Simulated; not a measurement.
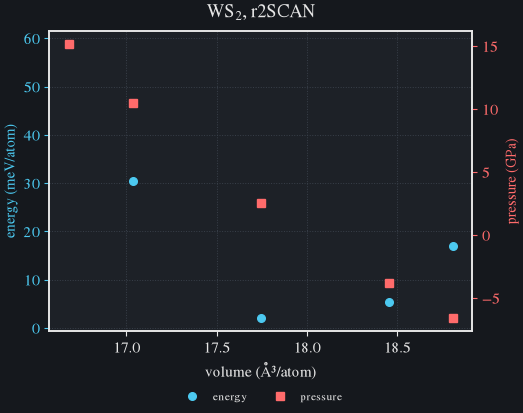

Plotted: energy and pressure against volume for WS₂, space group R3m (No. 160).

Cell as given: a = 6.427 Å, b = 6.427 Å, c = 6.427 Å, α = 28.44°, β = 28.44°, γ = 28.44°; 3 atoms.

Computed with an electronic-structure code: plane-wave DFT, no spin polarisation; energies at scaled volumes of the given cell, shape and fractions fixed, counted from the fit's minimum, third-order Birch-Murnaghan fit. Level: r2SCAN.

k mesh 10×10×10; occupations Fermi–Dirac; smearing width 0.05 eV; potentials built-in PAW; wave cutoff 500 eV; density cutoff 2000 eV.

The points at volume 17.39 Å³/atom and 18.10 Å³/atom are left out of the plot. What values does the calculation give there?

```csv
volume (Å³/atom),energy (meV/atom),pressure (GPa)
17.39,11.90,6.33
18.10,0.22,-0.80
```

Keep in mind: the atomic fractions, and in a volume scan the shape, are frozen while scaling, which makes layered, chain and framework solids too stiff.

A run of the r2SCAN equation of state behind this (3 atoms in its input) took 2.2 min on one thread of Intel Xeon at 2.3 GHz. The host was shared, so the time is rough. The program was a development build.
